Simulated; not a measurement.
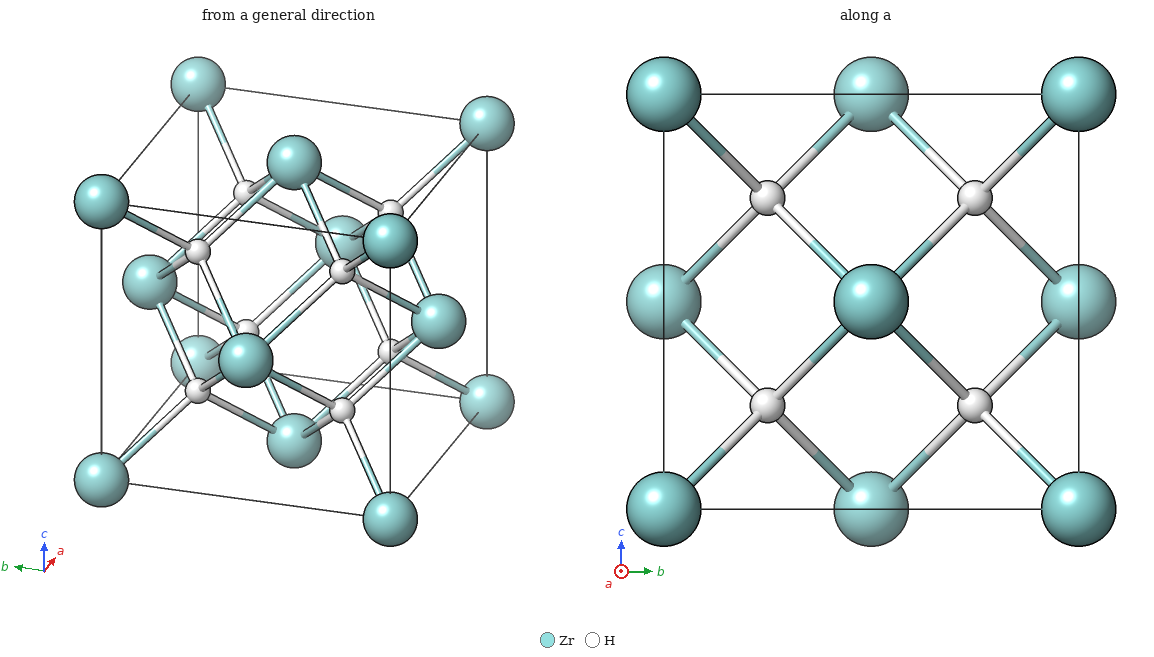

Drawn in the ball-and-stick manner and seen from a general direction and along the a axis. Lines trace the edges of the conventional unit cell.

Connected in the drawing: H–Zr up to 2.63 Å (cut-off distances).

Count the atoms and give the formula.

Answer. ZrH₂. The cell holds 4 Zr, 8 H, counting shared atoms by their share.

Give the crystal system and centring.

Answer. Face-centred cubic.

Give the space group.

Answer. Fm-3m (No. 225), with Zr on 4a and H on 8c.

What structure family is shown?

Answer. Fluorite (CaF₂ type).

Describe the environment of the H atoms.

Answer. Each H has four Zr in a tetrahedral arrangement.

How far does the bonding extend?

Answer. The bonds build a three-dimensional framework.

Provenance: a structure listed in the Materials Project. Earlier steps of the study may have refined or changed the cell and positions. An electronic-structure calculation with the program was run on it.

At this level of theory the cell isn't at rest (compressed, at 6 GPa), so its distances can differ from those at equilibrium, the more so the softer the solid.

Run time: the PBE+U single point behind this (3 atoms in its input) took 2.8 s (wall time) on one thread (processor not recorded). Launch command: `dft run input.yaml --threads 1 --pin off --max-ram 1331MiB --backend cpu --events-out ev --progress --plain --runs-dir out`. The program was a development build.
